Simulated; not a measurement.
# Single-point calculation, with input and output: Hf₁₆PO₃₁ (part 2 of 2)

The same run, continued: Hf₁₆PO₃₁ (defect cell, 48 atoms in the cell); DFT PBE, scalar-relativistic, plane waves, PAW, spin-polarised; cutoff 420 eV, 2×2×2 k-mesh, Gaussian smearing of 0.05 eV, collinear spins. The structure derives from a Materials Project entry.

### Output, continued
```
  k-point 0 ↑: bands = ["-44.4361", "-44.4262", "-44.4041", "-44.3939", "-44.3921", "-44.3813", "-44.3416", "-44.3412", "-44.3315", "-44.3312", ... 155 levels left out ..., "5.8379", "5.8383", "5.8430", "5.8460", "5.8485", "5.8529", "5.8552", "5.8574", "5.8599", "5.8616", "5.8642", "5.8650", "5.8659", "5.8679", "5.8698", "5.8730", "5.8776", "5.8921", "5.8966", "5.8968", "5.8980", "5.9004", "5.9140", "5.9265", "5.9377", "5.9400", "5.9443", "5.9489", "6.1842",
      "6.1852", "6.1867", "6.1886", "6.2076", "6.2142", "6.2201", "6.2211", "6.2404", "6.2444", "6.2561", "6.2677", "6.2693", "6.2742", "7.7745", "10.4788", "10.5806", "10.5989", "10.6382", "10.6691", "10.7920", "10.9363", "11.2170", "11.3308", "11.3344", "11.3899", "11.4199", "11.4456", "11.4580", "11.4910", "11.5414", "11.5784", "11.6111", "11.6373", "11.6719", "11.6890", "11.9818", "12.0227", "12.0567", "12.1175", "12.2175",
      "12.2176", "12.2548", "12.2765", "12.3243", "12.3699", "12.3778", "12.4729", "12.6900", "12.7016", "12.7110", "12.8849", "12.9261", "13.0216", "13.0788", "13.1686", "13.2283", "13.2453", "13.3240", "13.3443", "13.4274", "13.5258", "13.5401", "13.5855", "13.5993", "13.6474", "13.6717", "13.6980", "13.7385", "13.8069", "13.8792", "13.9044", "13.9792", "14.0818", "14.1514", "14.1852", "14.1945", "14.2540", "14.2802", "14.2855", "14.3257",
      "14.4360", "14.4419", "14.4503", "14.4803", "14.4958", "14.6133", "14.6532", "14.6736", "14.7137", "14.7642", "14.7697", "14.9226", "14.9330", "14.9999", "15.0323", "15.2252", "15.2630", "15.3671", "15.4241", "15.5673", "15.6114", "15.6355", "15.6478", "15.7599", "15.7600", "15.8322", "15.9374", "17.0648", "17.6140", "17.8308", "20.2120", "20.5642", "20.7207", "20.8287", "20.8606", "20.8853", "20.9459", "20.9650", "21.0930", "21.1393",
      "21.2265", "21.2368", "21.3729", "21.6014", "21.6195", "21.6874", "21.7044", "21.7245", "21.7761", "21.8554", "21.8696", "21.9502", "21.9687", "22.0320", "22.0491", "22.0639", "22.0865", "22.1646", "22.3594", "22.4601", "22.5363", "22.7402", "22.7809", "22.8057", "22.9239", "22.9305", "23.0243", "23.0894", "23.1866", "23.1984", "23.2402", "23.3941", "23.4315", "23.5140", "23.5446", "23.6386", "23.7011", "23.7567", "23.8740", "23.9191",
      "23.9650", "23.9840", "24.1991", "24.2007", "24.2429", "24.3084", "24.3175", "24.4877", "24.5920", "24.7054", "24.7253"]
  k-point 1 ↑: bands = ["-44.4359", "-44.4264", "-44.4040", "-44.3938", "-44.3922", "-44.3814", "-44.3417", "-44.3411", "-44.3315", "-44.3311", ... 155 levels left out ..., "5.8391", "5.8396", "5.8401", "5.8426", "5.8466", "5.8502", "5.8555", "5.8568", "5.8595", "5.8612", "5.8623", "5.8636", "5.8680", "5.8701", "5.8705", "5.8727", "5.8802", "5.8837", "5.8949", "5.8963", "5.9011", "5.9017", "5.9128", "5.9177", "5.9356", "5.9422", "5.9468", "5.9541", "6.1840",
      "6.1850", "6.1862", "6.1882", "6.2076", "6.2149", "6.2199", "6.2209", "6.2423", "6.2442", "6.2564", "6.2675", "6.2697", "6.2743", "7.7733", "10.5465", "10.5978", "10.6656", "10.7920", "10.8386", "10.8394", "10.9381", "11.0440", "11.1817", "11.2650", "11.3607", "11.4264", "11.4722", "11.5079", "11.5304", "11.5311", "11.6508", "11.6594", "11.7117", "11.7316", "11.7614", "11.7884", "11.8215", "11.8824", "12.0343", "12.0728",
      "12.0949", "12.1070", "12.1190", "12.1724", "12.2096", "12.3644", "12.6598", "12.6781", "12.8826", "12.9036", "12.9452", "12.9595", "13.0552", "13.1075", "13.1480", "13.1650", "13.2461", "13.2724", "13.3277", "13.3395", "13.4504", "13.5295", "13.5613", "13.6057", "13.7382", "13.7664", "13.7920", "13.8110", "13.8489", "13.8640", "13.9297", "13.9695", "14.0060", "14.0284", "14.0780", "14.1620", "14.1880", "14.2951", "14.3222", "14.3228",
      "14.4633", "14.4908", "14.5536", "14.5913", "14.6416", "14.6750", "14.7062", "14.7202", "14.7488", "14.8491", "14.9271", "14.9885", "14.9961", "15.0145", "15.0363", "15.0912", "15.2780", "15.3336", "15.4154", "15.4724", "15.5826", "15.6045", "15.6060", "15.6274", "15.8610", "15.8690", "15.9209", "17.0509", "17.7431", "17.7937", "20.3741", "20.4292", "20.4812", "20.6941", "20.7797", "20.8105", "20.8970", "21.0678", "21.2989", "21.3130",
      "21.3263", "21.3459", "21.4233", "21.4511", "21.4940", "21.5907", "21.6770", "21.7646", "21.8197", "21.8689", "21.8988", "21.9851", "22.0350", "22.1340", "22.1408", "22.1494", "22.2363", "22.3555", "22.3647", "22.3958", "22.3968", "22.4739", "22.6262", "22.7165", "22.7541", "22.8759", "22.9740", "22.9895", "23.0985", "23.1024", "23.2031", "23.2396", "23.3217", "23.5262", "23.8233", "23.8676", "23.9241", "23.9800", "24.0235", "24.0645",
      "24.1378", "24.2159", "24.2271", "24.2774", "24.3603", "24.4195", "24.4829", "24.5043", "24.5613", "24.6498", "24.6998"]
  k-point 2 ↑: bands = ["-44.4359", "-44.4263", "-44.4040", "-44.3939", "-44.3921", "-44.3814", "-44.3417", "-44.3414", "-44.3314", "-44.3311", ... 155 levels left out ..., "5.8397", "5.8403", "5.8450", "5.8469", "5.8478", "5.8542", "5.8560", "5.8586", "5.8598", "5.8601", "5.8631", "5.8647", "5.8666", "5.8686", "5.8696", "5.8727", "5.8762", "5.8875", "5.8949", "5.8964", "5.8993", "5.9017", "5.9132", "5.9212", "5.9370", "5.9402", "5.9480", "5.9504", "6.1841",
      "6.1851", "6.1873", "6.1882", "6.2061", "6.2164", "6.2199", "6.2211", "6.2415", "6.2437", "6.2524", "6.2699", "6.2717", "6.2741", "7.7725", "10.4250", "10.5265", "10.8055", "10.8492", "10.9247", "10.9512", "11.0002", "11.0610", "11.0933", "11.2117", "11.2736", "11.3133", "11.3296", "11.3652", "11.4404", "11.4767", "11.6459", "11.7130", "11.7705", "11.8047", "11.8214", "11.8295", "11.9059", "11.9923", "12.0842", "12.1454",
      "12.1815", "12.2084", "12.2271", "12.2964", "12.3653", "12.4734", "12.5111", "12.5670", "12.5841", "12.6813", "12.8432", "12.8813", "12.9496", "13.0158", "13.1818", "13.2305", "13.2589", "13.3276", "13.3504", "13.4335", "13.4878", "13.5362", "13.5603", "13.6010", "13.6221", "13.6474", "13.7254", "13.7469", "13.8220", "13.8904", "13.9709", "14.0276", "14.0498", "14.1024", "14.1797", "14.2283", "14.2856", "14.3250", "14.3432", "14.3590",
      "14.3978", "14.4330", "14.4735", "14.5151", "14.5633", "14.6554", "14.7107", "14.7660", "14.8362", "14.8541", "14.9132", "14.9765", "15.0153", "15.0827", "15.1442", "15.1712", "15.1808", "15.2878", "15.3422", "15.4677", "15.5430", "15.5677", "15.6753", "15.7243", "15.8433", "15.8799", "15.9135", "17.0862", "17.6153", "17.8435", "20.3411", "20.5615", "20.6464", "20.6995", "20.7781", "20.8070", "20.9173", "21.0276", "21.1817", "21.2558",
      "21.3647", "21.4133", "21.4414", "21.4553", "21.4848", "21.5507", "21.6535", "21.7108", "21.7437", "21.7711", "21.8523", "21.9360", "21.9698", "21.9904", "22.0761", "22.2194", "22.2753", "22.2947", "22.3539", "22.4176", "22.5275", "22.5960", "22.6865", "22.7483", "22.8626", "22.8663", "22.9406", "23.0003", "23.0221", "23.1179", "23.4013", "23.4954", "23.5191", "23.5766", "23.6196", "23.6596", "23.8137", "23.8650", "23.8802", "23.9506",
      "24.0150", "24.0437", "24.0575", "24.1765", "24.3354", "24.4193", "24.4600", "24.6308", "24.6918", "24.7308", "24.7525"]
  k-point 7 ↓: bands = ["-44.4350", "-44.4255", "-44.4023", "-44.3911", "-44.3905", "-44.3788", "-44.3408", "-44.3405", "-44.3304", "-44.3299", ... 155 levels left out ..., "5.8397", "5.8444", "5.8453", "5.8474", "5.8493", "5.8541", "5.8573", "5.8593", "5.8602", "5.8620", "5.8623", "5.8685", "5.8687", "5.8725", "5.8767", "5.8789", "5.8836", "5.8848", "5.9008", "5.9013", "5.9040", "5.9084", "5.9175", "5.9284", "5.9389", "5.9501", "5.9532", "5.9621", "6.1840",
      "6.1849", "6.1877", "6.1888", "6.2095", "6.2176", "6.2215", "6.2225", "6.2440", "6.2459", "6.2536", "6.2699", "6.2732", "6.2754", "8.3087", "10.3252", "10.4886", "10.6888", "10.6898", "10.7359", "10.7446", "11.2250", "11.2726", "11.2866", "11.3182", "11.3952", "11.4110", "11.4286", "11.4357", "11.5324", "11.5635", "11.6179", "11.7020", "11.7676", "11.8957", "11.9109", "11.9402", "12.0312", "12.0350", "12.0929", "12.0958",
      "12.2590", "12.2602", "12.3062", "12.3352", "12.3609", "12.3945", "12.4410", "12.5142", "12.5158", "12.5758", "12.6531", "12.7834", "12.9169", "13.0117", "13.1390", "13.1608", "13.1889", "13.2306", "13.3098", "13.3499", "13.3933", "13.4759", "13.5168", "13.5637", "13.6435", "13.6581", "13.7007", "13.7503", "13.8661", "13.9583", "14.0170", "14.0348", "14.0641", "14.1725", "14.2917", "14.3180", "14.3452", "14.3702", "14.3867", "14.4170",
      "14.4674", "14.4787", "14.5200", "14.5633", "14.5903", "14.6095", "14.6395", "14.6807", "14.7337", "14.7726", "15.0312", "15.0804", "15.0818", "15.1265", "15.1614", "15.1913", "15.3798", "15.4434", "15.4638", "15.5680", "15.5906", "15.7055", "15.7184", "15.7398", "15.8750", "15.9047", "16.0771", "17.2803", "17.9055", "18.7943", "19.8202", "20.6667", "20.6924", "20.7138", "20.7762", "20.8364", "21.0298", "21.1852", "21.2008", "21.3340",
      "21.4110", "21.4339", "21.5235", "21.5683", "21.5700", "21.6710", "21.7171", "21.7385", "21.7553", "21.7999", "21.8765", "21.9028", "21.9125", "21.9162", "21.9628", "22.0493", "22.0816", "22.3068", "22.4221", "22.4264", "22.4814", "22.5281", "22.5666", "22.6541", "22.9353", "23.0258", "23.0790", "23.0804", "23.1406", "23.1849", "23.3090", "23.3222", "23.4013", "23.4893", "23.6075", "23.6308", "23.7949", "23.8637", "23.9895", "24.0133",
      "24.0153", "24.0624", "24.0813", "24.1048", "24.2609", "24.4815", "24.5146", "24.6122", "24.6359", "24.7130", "24.8406"]
--- Löwdin populations: 48 sites ---
  site symbol       q [e]    m [muB]
     0     Hf     24.6070     0.0069
     1     Hf     24.6065     0.0044
     2     Hf     24.5918     0.0014
     3     Hf     24.7136     0.0430
     4     Hf     24.6026     0.0026
     5     Hf     24.6015     0.0027
     6     Hf     24.6233    -0.0004
     7     Hf     24.8380     0.0015
     8     Hf     24.5918     0.0014
     9     Hf     24.7136     0.0431
    10     Hf     24.6071     0.0069
    11     Hf     24.6065     0.0044
    12     Hf     24.8379     0.0015
    13     Hf     24.6233    -0.0004
    14     Hf     24.6015     0.0027
    15     Hf     24.6027     0.0026
    16      P      5.0267     0.5826
    17      O      6.6220     0.0004
    18      O      6.6469     0.0027
    19      O      6.6473     0.0038
    20      O      6.6481     0.0009
    21      O      6.6480     0.0009
    22      O      6.6604     0.0023
    23      O      6.6604     0.0022
    24      O      6.6134     0.0006
    25      O      6.6225     0.0157
    26      O      6.6134     0.0006
    27      O      6.6225     0.0157
    28      O      6.6106     0.0004
    29      O      6.6232     0.0254
    30      O      6.6232     0.0254
    31      O      6.6105     0.0004
    32      O      6.6728     0.0020
    33      O      6.6727     0.0014
    34      O      6.6919     0.0030
    35      O      6.6496     0.0006
    36      O      6.6480     0.0567
    37      O      6.6594     0.0255
    38      O      6.6476     0.0009
    39      O      6.6542    -0.0001
    40      O      6.6918     0.0029
    41      O      6.6496     0.0006
    42      O      6.6728     0.0020
    43      O      6.6727     0.0014
    44      O      6.6476     0.0009
    45      O      6.6541    -0.0001
    46      O      6.6480     0.0568
    47      O      6.6594     0.0254
  spilling = 0.002537 (of n_electrons = 607.000000)
--- Bader charges: 48 sites ---
  site symbol  charge [e]  shift [e]    m [muB]
     0     Hf      2.6265     0.0057     0.0055
     1     Hf      2.6264     0.0056     0.0035
     2     Hf      2.6294     0.0055     0.0018
     3     Hf      2.5160     0.0043     0.0429
     4     Hf      2.6289     0.0056     0.0024
     5     Hf      2.6286     0.0056     0.0024
     6     Hf      2.6174     0.0060    -0.0003
     7     Hf      2.4413     0.0049     0.0028
     8     Hf      2.6294     0.0055     0.0018
     9     Hf      2.5160     0.0043     0.0430
    10     Hf      2.6264     0.0057     0.0055
    11     Hf      2.6264     0.0056     0.0035
    12     Hf      2.4414     0.0049     0.0028
    13     Hf      2.6174     0.0061    -0.0003
    14     Hf      2.6285     0.0056     0.0024
    15     Hf      2.6289     0.0056     0.0024
    16      P     -0.8164     0.0003     0.5755
    17      O     -1.3123     0.0033     0.0006
    18      O     -1.3149     0.0026     0.0032
    19      O     -1.3167     0.0026     0.0047
    20      O     -1.3184     0.0026     0.0006
    21      O     -1.3184     0.0026     0.0006
    22      O     -1.3184     0.0024     0.0026
    23      O     -1.3184     0.0024     0.0026
    24      O     -1.3049     0.0033     0.0006
    25      O     -1.3039     0.0028     0.0210
    26      O     -1.3049     0.0033     0.0006
    27      O     -1.3040     0.0028     0.0209
    28      O     -1.3036     0.0033     0.0004
    29      O     -1.3025     0.0027     0.0329
    30      O     -1.3026     0.0027     0.0329
    31      O     -1.3035     0.0033     0.0004
    32      O     -1.3171     0.0026     0.0024
    33      O     -1.3175     0.0026     0.0017
    34      O     -1.3207     0.0020     0.0024
    35      O     -1.3012     0.0030    -0.0005
    36      O     -1.2878     0.0029     0.0611
    37      O     -1.3080     0.0028     0.0208
    38      O     -1.3126     0.0032     0.0009
    39      O     -1.3176     0.0030     0.0000
    40      O     -1.3207     0.0020     0.0024
    41      O     -1.3012     0.0030    -0.0005
    42      O     -1.3170     0.0026     0.0024
    43      O     -1.3175     0.0026     0.0017
    44      O     -1.3126     0.0032     0.0009
    45      O     -1.3175     0.0030     0.0000
    46      O     -1.2878     0.0029     0.0612
    47      O     -1.3081     0.0028     0.0207
  estimated error of the sums over rays = 5.6e-4 e
```

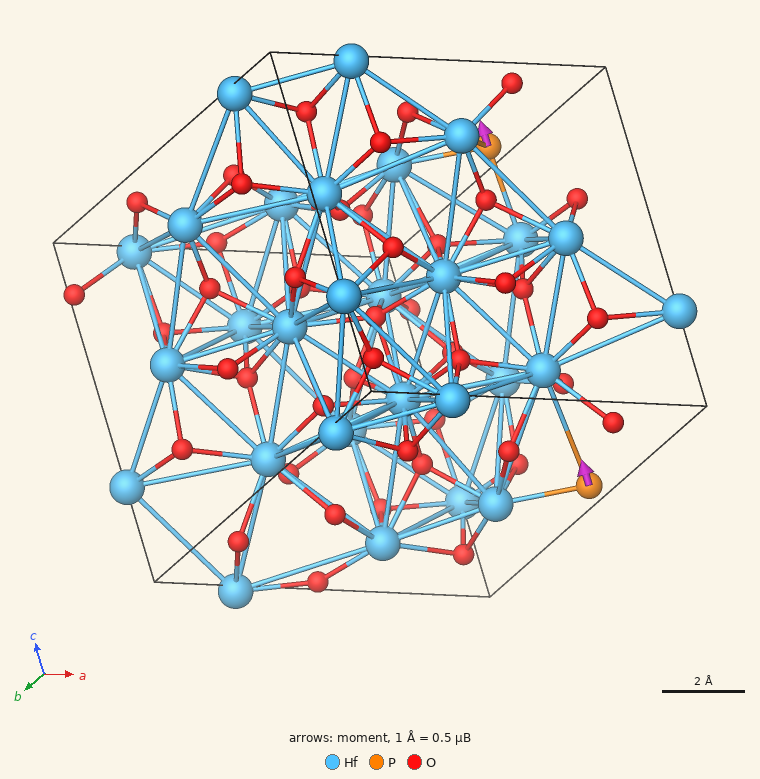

Fig. 1: Magnetic moments of the sites as pink arrows (ball-and-stick view of the cell of the calculation, seen at an oblique angle); small moments hardly show. The run is collinear, so the axis drawn is arbitrary. Site moments: P17 (0.34 μB); O37, O47 (0.05 μB). They are counted near the atoms and needn't add up to the moment of the cell. Atoms are counted from 1 in the order of the input.

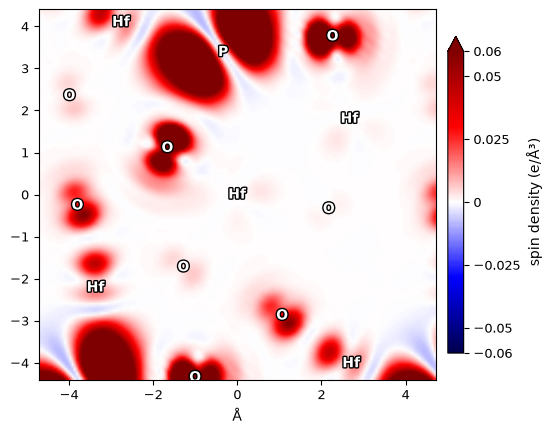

Fig. 2: Spin density on the (11̄0) plane of the calculation cell. The section cuts through Hf, P and O sites. The spin density sits on P: +0.3 μB in one cell of 48 atoms: a single local moment. The cell of the calculation (48 atoms) carries 1.0 μB net. Core electrons are frozen (PAW), so the fields are smoothed inside the atomic spheres.

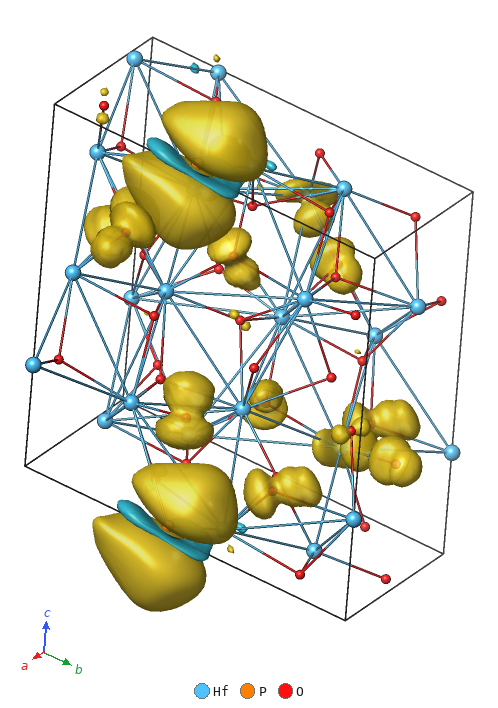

Fig. 3: Isosurfaces of the spin density (up minus down) at +0.006 (yellow) and −0.006 e/Å³ (cyan), seen slightly off an axis. Sticks mark near contacts. The outline is the calculation cell. The spin density sits on P: +0.3 μB in one cell of 48 atoms: a single local moment. The cell of the calculation (48 atoms) carries 1.0 μB net.

Timing: the run behind this (48 atoms in its input) took 7.9 min (wall time) on 4 threads of Arm Neoverse N1, with a peak memory of 4.7 GiB. Command: `dft run input.yaml --threads 4 --pin off --max-ram 10240MiB --backend cpu --events-out ev --progress --plain --runs-dir out`. The host was shared, so the time is rough. The program was a development build.
